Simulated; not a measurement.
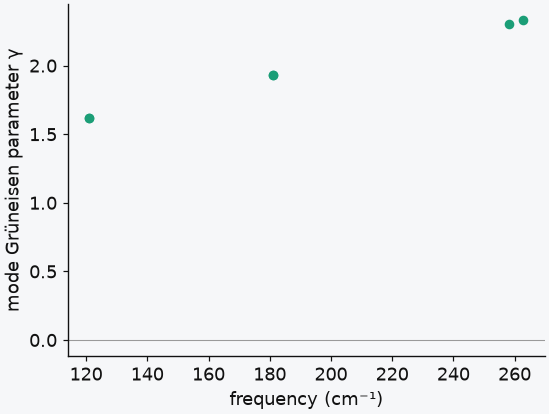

The plot gives the computed mode Grüneisen parameters against frequency for Cu, space group Fm-3m (No. 225).

The given structure:
```yaml
crystal:
  lattice:
    - [0.00000, 1.78210, 1.78210]
    - [1.78210, 0.00000, 1.78210]
    - [1.78210, 1.78210, 0.00000]
  atoms:
    - { symbol: Cu, position: [0.00000, 0.00000, 0.00000] }
```

Calculation: mode Grüneisen parameters, minus d ln(frequency) over d ln(volume), from cells at 0.98 and 1.02 times the rest volume with shape and atoms relaxed, modes matched by rank; plane waves with PAW datasets, Γ-centred k mesh. Level: PBEsol, no spin polarisation.

- wave cutoff: 420 eV
- k mesh: 20×20×20
- occupations: Fermi–Dirac
- smearing width: 0.15 eV
- phonon method: linear response
- q mesh: 2×2×2

### What range do the mode Grüneisen parameters cover, and does any mode soften under pressure?

They run from 1.62 to 2.33; none is negative, so every mode shown stiffens under compression.

Note: metal sensitive to the k mesh.

Timing: 6 timed runs behind this needed 1.2 to 41 s of wall time each (median 23 s), on one thread of Intel Xeon 6975P-C (Granite Rapids). The hosts were shared with other jobs. The program was a development build.
